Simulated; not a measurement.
# Au (P6_3/mmc): reference runs

Aim: a first look at Au with PBEsol, on the cell as given and on a disturbed one.

All numbers are computed with an electronic-structure code; they aren't measurements. Logs are shortened: lines on timing, memory, paths and dates and some standing lists are left out, and cuts for length are marked.

## (1) Starting point

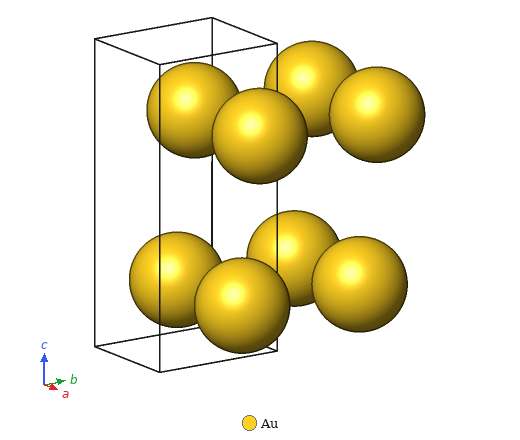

The structure, seen slightly off an axis (gold amber).

This isn't the form of Au at room conditions, which is fcc.

## (2) Single point, PBEsol

Input file input.yaml:

```yaml
crystal:
  lattice:
    - [2.9, 0.0, 0.0]
    - [-1.45, 2.511473671, 0.0]
    - [0.0, 0.0, 4.88]
  atoms:
    - { symbol: Au, position: [0.6666666667, 0.3333333333, 0.25] }
    - { symbol: Au, position: [0.3333333333, 0.6666666667, 0.75] }
hamiltonian:
  xc: pbesol
  pseudopotentials: { kind: paw }
kpoints:
  mp_grid: { grid: [11, 11, 6] }
scf:
  occupations: { method: fermi_dirac, width: 0.05 }
output:
  forces: true
  stress: true
  eigenvalues: true
```

Potentials or basis: built-in PAW.

Started as:

```bash
$ dft run input.yaml --threads 2 --pin off --max-ram 5632MiB --backend cpu --events-out ev --progress --plain --runs-dir out
```

What it wrote:

```text
Warning: RAYON_NUM_THREADS=2 ignored (pool sized by the plan → 2); use --threads N
Engine: dft, aarch64-unknown-linux-gnu
Pseudopotentials: kind: paw
Pseudopotential: Au, paw, valence charge 19, recommended cutoff 420 eV (normal), Au.paw
Functional definition: PBEsol
  exchange = pbesol_x
  correlation = pbesol_c
Crystal: 2 atoms, lattice volume = 35.542 Å³
Basis set: ecut = 420 eV, 701 PW (Γ), exchange–correlation on 40×40×72 points (8 copies of the dense FFT grid, shifted against one another)
Bands: 23, of which v1, the nominal top of the filled ones, is band 19 counted from 1 (18 counted from 0)
Symmetry: 24 space group operations
Space group: P63/mmc (ITA 194), of the structure as read, at distance tolerance 3.3e-5 Å
k-points: 64 of 726
Non-local potential: Au, projectors of the file, l = 0: 3, l = 1: 2, l = 2: 2, l = 3: 1
PAW form: soft (Blöchl's): semilocal exchange-correlation on the pseudo side does not see the compensation charge
PAW frozen core: Au, regenerated for the run's functional, and the local potential with it (the file was generated under x = pbe(κ = 0.804, μ = 0.2195149727645171), c = pbe(β = 0.06672455060314922))
PAW one-centre angular grid: Au, 590 points (default); XC on 64 Gauss nodes
Initial density: superposition of atomic densities (neutral atoms: chi_scale 0, normalization atom), corrected by the library's trained network
Initial wavefunctions: pseudopotential atomic-orbital guess
Functional: x = pbesol(κ = 0.804, μ = 0.12345679012345678), c = pbesol(β = 0.046)
SCF iter   1: F=—  HF=-26014.162661 eV  |F-HF|=—  |Δ(HF+E_count)|=         —  Δρ=6.61e-3  dr2=1.45e-2  ethr=1.77e-3  ⟨swp⟩=4.6  Hψ=5580  notcnv=0
preconditioner: auto → Kerker (q_TF=auto, 2.759 Å⁻¹)  [metal: Δε(μ)=0.028 eV  Ē_g=10.596 eV  σ=0.050 eV  W_gap=0.14  n_scr=10 (ndim 8)  ℏωp=29.2 eV  f_vac=0.000  D(μ)=1.14/eV (n_scr^D=2)]
SCF iter   2: F=—  HF=-26014.160019 eV  |F-HF|=—  |Δ(HF+E_count)|=   2.64e-3  Δρ=2.88e-3  dr2=2.47e-3  ethr=3.82e-5  ⟨swp⟩=2.2  Hψ=2702  notcnv=0
SCF iter   3: F=—  HF=-26014.159361 eV  |F-HF|=—  |Δ(HF+E_count)|=   6.58e-4  Δρ=6.78e-4  dr2=8.29e-5  ethr=6.49e-6  ⟨swp⟩=2.0  Hψ=1987  notcnv=0
SCF iter   4: F=—  HF=-26014.159380 eV  |F-HF|=—  |Δ(HF+E_count)|=   1.95e-5  Δρ=1.13e-4  dr2=2.23e-6  ethr=2.18e-7  ⟨swp⟩=2.3  Hψ=2437  notcnv=0
SCF iter   5: F=—  HF=-26014.159381 eV  |F-HF|=—  |Δ(HF+E_count)|=   5.08e-7  Δρ=2.34e-5  dr2=2.14e-7  ethr=5.87e-9  ⟨swp⟩=2.2  Hψ=2334  notcnv=0
SCF iter   6: F=-26014.159381 eV  HF=-26014.159381 eV  |F-HF|=4.07e-10  |Δ(HF+E_count)|=   1.95e-8  Δρ=4.24e-6  dr2=5.91e-9  ethr=2.63e-10  ⟨swp⟩=4.4  Hψ=5074  notcnv=0
SCF 1 converged in 6 iterations: F = -26014.159381 eV  dr2 = 5.91e-9
SCF converged after 6 iterations
Free energy (F): -26014.159381 eV
Harris-Foulkes:  -26014.159381 eV  (|F-HF|=4.07e-10)
Internal energy: -26014.150780 eV  (E = F + TS)
E sigma→0 (E₀):  -26014.155081 eV
Entropy (-TS):   -0.008601 eV (-4.300 meV/atom)
Fermi energy:    19.267626 eV
--- Per-component energies (eV) ---
  E_band       = -457.208326
  E_kinetic    = 1207.557202
  E_local      = -3538.189383  (includes V_loc(G=0)·N_el)
  E_nonlocal   = 155.489197
  E_hartree    = 1496.602007
  E_xc         = -452.227603
  E_vxc        = -547.959229  (∫ρ·V_xc dr)
  E_paw        = -19131.481619  (= ΣΔE_a)
  E_vpaw       = -727.312868  (= ΣTr[D̂ρ^β])
  E_aug_tail   = 0.002743  (compensation charges beyond the density's cutoff)
  E_ewald      = -5752.522283
  E_core_change = 0.618958  (= ΣΔE_core)
  E_smearing   = -0.008601  (= −TS)
  E_closure    = 0.000000  (closes the sum)
  Σ components = -26014.159381   (vs F -26014.159381, Δ=0.00e0)
--- Forces (eV/Å), atoms counted from 1 ---
  atom   1  Au    -0.00000000    -0.00000000     0.00000000
  atom   2  Au     0.00000000     0.00000000    -0.00000000
  max |Σ_I F_I| component: 4.63e-18 eV/Å
--- Stress (GPa, compression-positive) ---
       -6.281184       0.000000      -0.000000
        0.000000      -6.281184      -0.000000
       -0.000000      -0.000000      -6.763240
  P = ⅓ Tr σ = -6.4419 GPa (-64.419 kbar)
--- Band table (eV; the first three rows and the last of 64) ---
  k-point 0: bands = ["-86.0287", "-86.0207", "-37.5079", "-37.3618", "-37.3618", "-37.3406", "-37.3382", "-37.3382", "9.8139", "12.2510", "14.6702", "14.9540", "14.9540", "15.2439", "15.2439", "15.9113", "15.9113", "17.1860", "17.1860", "18.2612", "21.7580", "33.8205", "34.8467"]
  k-point 1: bands = ["-86.0282", "-86.0213", "-37.4969", "-37.3602", "-37.3602", "-37.3519", "-37.3398", "-37.3398", "10.0335", "12.2285", "14.6221", "14.9109", "14.9109", "15.1828", "15.1828", "16.0641", "16.0641", "17.0363", "17.1508", "17.1508", "23.4237", "33.3287", "35.0735"]
  k-point 2: bands = ["-86.0267", "-86.0227", "-37.4664", "-37.3828", "-37.3559", "-37.3559", "-37.3441", "-37.3441", "10.6470", "12.0463", "14.5437", "14.8723", "14.8723", "15.0450", "15.0450", "15.4729", "16.4009", "16.4009", "17.0165", "17.0165", "26.3798", "32.2181", "34.3547"]
  k-point 63: bands = ["-86.0165", "-86.0165", "-37.4932", "-37.4932", "-37.4531", "-37.4531", "-37.3791", "-37.3791", "13.5531", "13.5531", "14.2661", "14.2661", "14.9247", "14.9247", "15.8486", "15.8486", "17.2586", "17.2586", "22.9142", "22.9142", "23.6365", "23.6365", "26.4439"]
```

It took 1.1 s on 2 threads of Arm Neoverse V2, shared host; peak memory 0.31 GiB.

Results:

| Quantity | Value |
| --- | --- |
| Free energy | -26014.1594 eV |
| Pressure | -6.4 GPa |
| Band gap on the k mesh | none (metal or under the smearing width) |

Spin-orbit coupling is left out, which matters for the levels of Au.

## (3) Single point, PBEsol (atoms moved at random, drawn with an rms of 0.05 Å)

Input file input.yaml:

```yaml
crystal:
  lattice:
    - [2.9, 0.0, 0.0]
    - [-1.45, 2.511473671, 0.0]
    - [0.0, 0.0, 4.88]
  atoms:
    - { symbol: Au, position: [0.688191, 0.352032, 0.251218] }
    - { symbol: Au, position: [0.32218, 0.663265, 0.75447] }
hamiltonian:
  xc: pbesol
  pseudopotentials: { kind: paw }
kpoints:
  mp_grid: { grid: [11, 11, 6] }
scf:
  occupations: { method: fermi_dirac, width: 0.05 }
output:
  forces: true
  stress: true
  eigenvalues: true
  write_density: true
  write_potential: true
  elf: true
  volumetric_format: npy
```

Potentials or basis: built-in PAW.

Started as:

```bash
$ dft run input.yaml --threads 2 --pin off --max-ram 5632MiB --backend cpu --events-out ev --progress --plain --runs-dir out
```

What it wrote:

```text
Warning: RAYON_NUM_THREADS=2 ignored (pool sized by the plan → 2); use --threads N
Engine: dft, aarch64-unknown-linux-gnu
Pseudopotentials: kind: paw
Pseudopotential: Au, paw, valence charge 19, recommended cutoff 420 eV (normal), Au.paw
Functional definition: PBEsol
  exchange = pbesol_x
  correlation = pbesol_c
Crystal: 2 atoms, lattice volume = 35.542 Å³
Basis set: ecut = 420 eV, 701 PW (Γ), exchange–correlation on 40×40×72 points (8 copies of the dense FFT grid, shifted against one another)
Bands: 23, of which v1, the nominal top of the filled ones, is band 19 counted from 1 (18 counted from 0)
Symmetry: 2 space group operations
Space group: P-1 (ITA 2), of the structure as read, at distance tolerance 3.3e-5 Å
k-points: 364 of 726
Non-local potential: Au, projectors of the file, l = 0: 3, l = 1: 2, l = 2: 2, l = 3: 1
PAW form: soft (Blöchl's): semilocal exchange-correlation on the pseudo side does not see the compensation charge
PAW frozen core: Au, regenerated for the run's functional, and the local potential with it (the file was generated under x = pbe(κ = 0.804, μ = 0.2195149727645171), c = pbe(β = 0.06672455060314922))
PAW one-centre angular grid: Au, 590 points (default); XC on 64 Gauss nodes
Initial density: superposition of atomic densities (neutral atoms: chi_scale 0, normalization atom), corrected by the library's trained network
Initial wavefunctions: pseudopotential atomic-orbital guess
Functional: x = pbesol(κ = 0.804, μ = 0.12345679012345678), c = pbesol(β = 0.046)
SCF iter   1: F=—  HF=-26014.161268 eV  |F-HF|=—  |Δ(HF+E_count)|=         —  Δρ=6.69e-3  dr2=1.49e-2  ethr=1.77e-3  ⟨swp⟩=4.6  Hψ=31514  notcnv=0
preconditioner: auto → Kerker (q_TF=auto, 2.759 Å⁻¹)  [metal: Δε(μ)=0.003 eV  Ē_g=10.604 eV  σ=0.050 eV  W_gap=0.02  n_scr=10 (ndim 8)  ℏωp=29.2 eV  f_vac=0.000  D(μ)=1.06/eV (n_scr^D=2)]
SCF iter   2: F=—  HF=-26014.158528 eV  |F-HF|=—  |Δ(HF+E_count)|=   2.74e-3  Δρ=2.91e-3  dr2=2.52e-3  ethr=3.92e-5  ⟨swp⟩=2.2  Hψ=15350  notcnv=0
SCF iter   3: F=—  HF=-26014.157849 eV  |F-HF|=—  |Δ(HF+E_count)|=   6.79e-4  Δρ=6.84e-4  dr2=8.54e-5  ethr=6.64e-6  ⟨swp⟩=2.0  Hψ=11293  notcnv=0
SCF iter   4: F=—  HF=-26014.157867 eV  |F-HF|=—  |Δ(HF+E_count)|=   1.82e-5  Δρ=1.16e-4  dr2=2.44e-6  ethr=2.25e-7  ⟨swp⟩=2.3  Hψ=13703  notcnv=0
SCF iter   5: F=—  HF=-26014.157868 eV  |F-HF|=—  |Δ(HF+E_count)|=   4.97e-7  Δρ=2.47e-5  dr2=2.39e-7  ethr=6.43e-9  ⟨swp⟩=2.3  Hψ=13952  notcnv=0
SCF iter   6: F=-26014.157868 eV  HF=-26014.157868 eV  |F-HF|=7.57e-10  |Δ(HF+E_count)|=   2.41e-8  Δρ=4.41e-6  dr2=6.76e-9  ethr=2.63e-10  ⟨swp⟩=7.5  Hψ=47790  notcnv=0
SCF 1 converged in 6 iterations: F = -26014.157868 eV  dr2 = 6.76e-9
SCF converged after 6 iterations
Free energy (F): -26014.157868 eV
Harris-Foulkes:  -26014.157868 eV  (|F-HF|=7.57e-10)
Internal energy: -26014.149712 eV  (E = F + TS)
E sigma→0 (E₀):  -26014.153790 eV
Entropy (-TS):   -0.008156 eV (-4.078 meV/atom)
Fermi energy:    19.262908 eV
--- Per-component energies (eV) ---
  E_band       = -457.278587
  E_kinetic    = 1207.562564
  E_local      = -3539.068735  (includes V_loc(G=0)·N_el)
  E_nonlocal   = 155.476389
  E_hartree    = 1497.010049
  E_xc         = -452.235231
  E_vxc        = -547.969532  (∫ρ·V_xc dr)
  E_paw        = -19131.474260  (= ΣΔE_a)
  E_vpaw       = -727.302105  (= ΣTr[D̂ρ^β])
  E_aug_tail   = 0.002762  (compensation charges beyond the density's cutoff)
  E_ewald      = -5752.042208
  E_core_change = 0.618958  (= ΣΔE_core)
  E_smearing   = -0.008156  (= −TS)
  E_closure    = 0.000000  (closes the sum)
  Σ components = -26014.157868   (vs F -26014.157868, Δ=0.00e0)
--- Forces (eV/Å), atoms counted from 1 ---
  atom   1  Au    -0.02144655    -0.01179941     0.08421131
  atom   2  Au     0.02144655     0.01179941    -0.08421131
  max |Σ_I F_I| component: 0.00e0 eV/Å
--- Stress (GPa, compression-positive) ---
       -6.177604       0.170282      -0.074288
        0.170282      -6.404650      -0.054329
       -0.074288      -0.054329      -6.610128
  P = ⅓ Tr σ = -6.3975 GPa (-63.975 kbar)
--- Band table (eV; the first three rows and the last of 364) ---
  k-point 0: bands = ["-86.0308", "-86.0227", "-37.5111", "-37.3696", "-37.3577", "-37.3422", "-37.3412", "-37.3390", "9.8134", "12.2512", "14.6467", "14.9323", "14.9768", "15.2109", "15.2855", "15.7928", "16.0396", "17.0610", "17.2968", "18.2625", "21.7626", "33.8089", "34.8499"]
  k-point 1: bands = ["-86.0303", "-86.0233", "-37.5000", "-37.3680", "-37.3565", "-37.3531", "-37.3431", "-37.3403", "10.0331", "12.2285", "14.6007", "14.8955", "14.9290", "15.1489", "15.2250", "15.9503", "16.1807", "17.0408", "17.0521", "17.2354", "23.4265", "33.3403", "35.0461"]
  k-point 2: bands = ["-86.0288", "-86.0247", "-37.4695", "-37.3852", "-37.3619", "-37.3530", "-37.3482", "-37.3436", "10.6465", "12.0463", "14.5274", "14.8732", "14.8755", "15.0147", "15.0830", "15.4652", "16.3198", "16.4864", "16.9807", "17.0406", "26.3797", "32.2246", "34.3557"]
  k-point 363: bands = ["-86.0209", "-86.0188", "-37.5134", "-37.4951", "-37.4257", "-37.4068", "-37.3837", "-37.3772", "12.7738", "13.1150", "13.7659", "14.2285", "15.0466", "15.5081", "15.8639", "16.9188", "17.1339", "17.3799", "18.4580", "22.3898", "23.2608", "27.0194", "28.0067"]
```

rho_z.tsv:

```text
# z_ang	rho[e/angstrom^3]
# format = dft-planar-average/11
# lattice	2.900000000	0.000000000	0.000000000
# lattice	-1.450000000	2.511473671	0.000000000
# lattice	0.000000000	0.000000000	4.880000000
# sites	2
# site	79	1.485307500	0.884119099	1.225943840
# site	79	-0.027412250	1.665772584	3.681813600
0.000000	2.219762e-1
0.135556	2.377476e-1
0.271111	2.942679e-1
0.406667	4.248522e-1
0.542222	6.778645e-1
0.677778	1.046324e0
[... 28 lines left out ...]
4.608889	3.130445e-1
4.744444	2.456837e-1
```

It took 8.1 s on 2 threads of Arm Neoverse V2, shared host; peak memory 0.47 GiB.

Results:

| Property | Result |
| --- | --- |
| Free energy | -26014.1579 eV |
| Pressure | -6.4 GPa |
| Largest force | 0.088 eV/Å |
| Band gap on the k mesh | none (metal or under the smearing width) |

Forces on the atoms (eV/Å):
```
Au  -0.021 -0.012  0.084
Au   0.021  0.012 -0.084
```

Levels at points of the mesh, in eV from the Fermi level:
```
            k point  band 16  band 17  band 18  band 19  band 20  band 21  band 22  band 23
 (0.00, 0.00, 0.00)    -3.47    -3.22    -2.20    -1.97    -1.00     2.50    14.55    15.59
(0.00, 0.00, -0.50)    -4.31    -2.57    -2.52    -2.49    -2.46    10.20    10.42    14.84
```

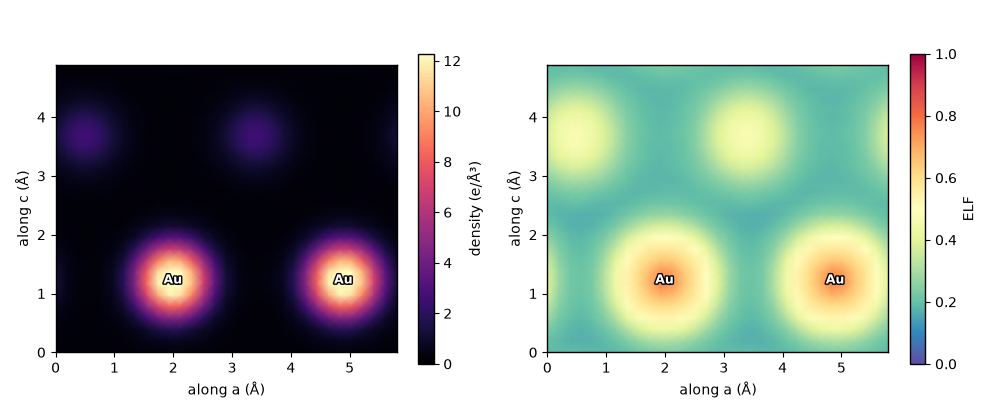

Density (left) and ELF (right) in the ac plane at y = 0.352 (fractional), which holds Au. Only atoms in the plane are labelled; the density scale stops at 12.28 e/Å³. Both are smooth PAW fields of the valence electrons: close to the nuclei they are not physical.
